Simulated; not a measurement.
System: MgS, space group Fm-3m (No. 225).

The given structure:
```
CELL_PARAMETERS angstrom
0.00000 2.60165 2.60165
2.60165 0.00000 2.60165
2.60165 2.60165 0.00000
ATOMIC_POSITIONS crystal
Mg 0.00000 0.00000 0.00000
S 0.50000 0.50000 0.50000
```

Method: all atoms of one element of a crystal moved along a line, all else fixed, by plane-wave density functional theory with PAW datasets, free energies less that of the undisturbed cell; scalar-relativistic. Level: PBE, no spin polarisation.

wave cutoff 420 eV; k mesh 8×8×8; occupations Gaussian; smearing width 0.05 eV; k shift (0, 0, 0) (mesh steps); start as given; moved element Mg; direction (0.7071, 0.7071, 0) (Cartesian unit vector).

The points at displacement −0.075, −0.025, 0.05 and 0.1 follow from computed ones by symmetry.

What does the calculation give for the energy change against displacement? The displacement takes the values −0.1000, −0.0750, −0.0500, −0.0250, 0.0000, 0.0125, 0.0250, 0.0375, 0.0500, 0.0625, 0.0750, 0.0875, 0.1000 Å.

The energy change is 0.0141 eV/cell at displacement −0.1000 Å and 0.0141 eV/cell at 0.1000 Å; the lowest computed point is at displacement 0.0000 Å (0.0000 eV/cell). The harmonic force constant k (E = k x²/2 near the start) is 2.79 eV/Å².

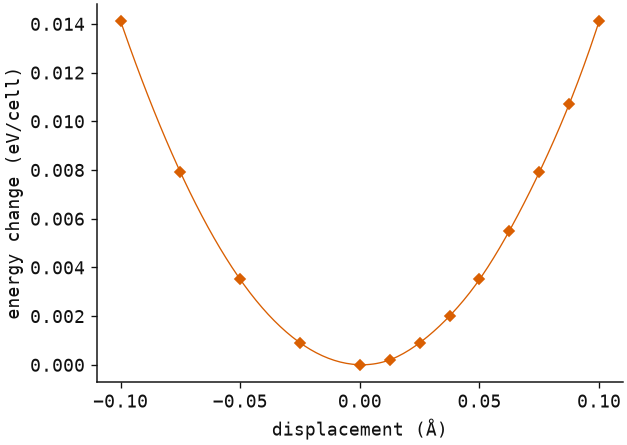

Keep in mind: reference crystal is not relaxed.

Timing: 9 of the runs behind this (PBE single point; inputs of 2 atoms) took 1 to 6.6 s of wall time each (median 2.7 s), on one thread of Arm Neoverse V2 or virtual AMD Turin (Zen 5). Launch command: `dft run input.yaml --threads 1 --pin off --max-ram 2560MiB --backend cpu --events-out ev --progress --plain --runs-dir out`. The hosts were shared, so the times are rough. The program was a development build.
